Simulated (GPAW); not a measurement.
## Electronic structure of InTe in real space

The calculation's input:

```
from ase import Atoms
from ase.dft.bandgap import bandgap
from ase.io import write
from ase.units import Bohr, GPa
from gpaw import GPAW, PW
from gpaw.elf import elf_from_dft_calculation

atoms = Atoms(['Te', 'In'],
              cell=[[0.0, 3.08, 3.08],
                    [3.08, 0.0, 3.08],
                    [3.08, 3.08, 0.0]],
              scaled_positions=[[0.5, 0.5, 0.5],
                                [0.0, 0.0, 0.0]],
              pbc=True)

calc = GPAW(mode=PW(600),
            xc='PBE',
            kpts={'size': (8, 8, 8), 'gamma': True},
            occupations={'name': 'methfessel-paxton', 'order': 0, 'width': 0.028999999999999998},
            nbands=18,
            convergence={'density': 1e-05, 'energy': 1e-05},
            maxiter=150,
            txt='gpaw.txt')
atoms.calc = calc
energy = atoms.get_potential_energy()
forces = atoms.get_forces()
stress = atoms.get_stress()
calc.write('gs.gpw')
write('result.traj', atoms)
print(f'Energy: {energy:.6f} eV')
print('Forces (eV/A):')
print(forces.round(4))
print('Stress (GPa):', (stress / GPa).round(3))
print('Fermi level:', round(calc.get_fermi_level(), 4), 'eV')
print(f'Gap: {bandgap(calc)[0]:.4f} eV, direct: {bandgap(calc, direct=True)[0]:.4f} eV')

# fields on the real-space grid
write('density.cube', atoms, data=calc.get_pseudo_density() * Bohr**3)
write('potential.cube', atoms, data=calc.get_electrostatic_potential())
write('elf.cube', atoms, data=elf_from_dft_calculation(calc).data)
```

Command:

```sh
OMP_NUM_THREADS=1 python run.py
```

Below, planes, directions and counts refer to the conventional cell (a = 6.16 Å, b = 6.16 Å, c = 6.16 Å, α = 90.00°, β = 90.00°, γ = 90.00°).

Space group Fm-3m; computed pressure about 3 GPa in this cell.

Level of theory: GPAW Kohn-Sham DFT of a periodic cell, PBE, GPAW PAW data sets (gpaw-data 1.2.1) (GPAW 26.7.0).

In a PAW calculation such maps are meaningful between the atoms, not at the nuclei.

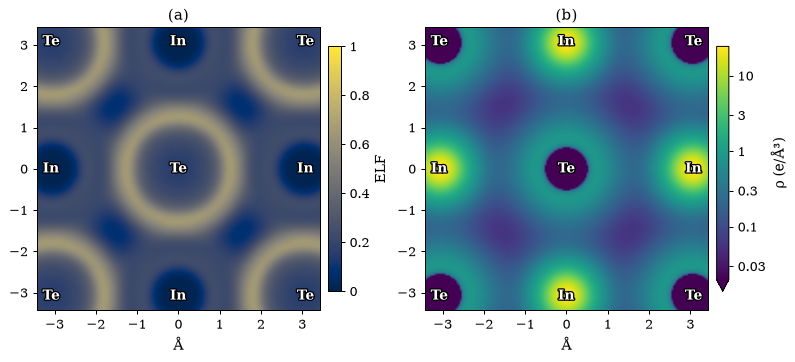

Figure 1. (a) ELF; (b) valence pseudo-density on the (100) plane of the conventional cell.

What do the fields say about this system?

The section cuts through Te and In sites. In–Te (3.08 Å): the density is about 0.24 e/Å³ at the midpoint; the ELF peaks at about 0.65 in the valence shell of Te, 1.3 Å from its nucleus, and drops to about 0.20 between the two atoms. Between the atoms the lowest density in this plane is 0.06 e/Å³.

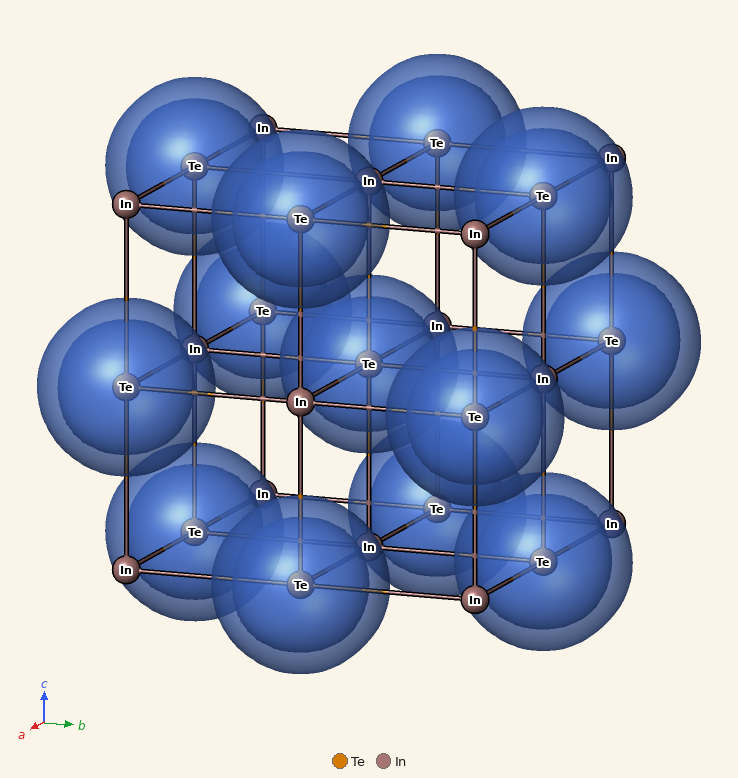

Figure 2. Isosurface of the electron localisation function at 0.55 (blue), seen slightly off an axis. Only the valence region is drawn (cores and ρ < 0.01 e/Å³ removed). Sticks mark near contacts.

Identify the bonds, lone pairs and shells in this picture.

The surface consists of four regions wrapped around Te (the valence shell of each), counted in one cell of 8 atoms. Any copies at cell faces, edges or corners count once.

The PBE single point behind this (2 atoms in its input) took 16 s of wall time on one thread of Arm Neoverse V1. The host was shared, so the time is rough.
